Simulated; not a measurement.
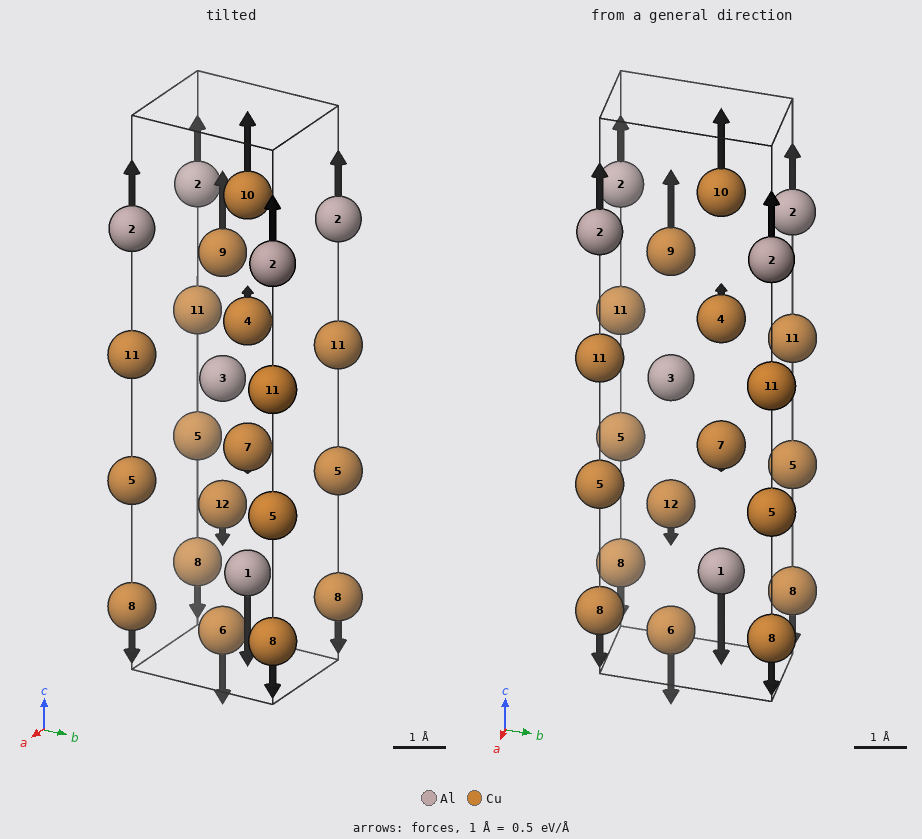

Crystal structure, spheres-only style, seen slightly off an axis and from a general direction. The outline marks the simulation cell. The arrows are the computed forces on the atoms.

System: AlCu3. Level of theory and settings: DFT r2SCAN, scalar-relativistic, plane waves, PAW, a basis cut at 500 eV, a 13×13×5 sampling of the Brillouin zone, Gaussian smearing of 0.15 eV, no spin polarisation.

Could this be the end point of a relaxation?

Answer. No. The atoms still feel forces of up to about 0.72 eV/Å, far above a usual threshold of 0.01 to 0.03 eV/Å.

The structure comes from a structure listed in the Materials Project. The cell was then strained or its atoms displaced on purpose. It went into a calculation with the program.

Run time: the r2SCAN single point behind this (12 atoms in its input) took 5.1 min on 2 threads of Intel Xeon at 2.5 GHz (Skylake/Cascade Lake), with a peak memory of 1.7 GiB. The host was shared with other jobs. The program was a development build.
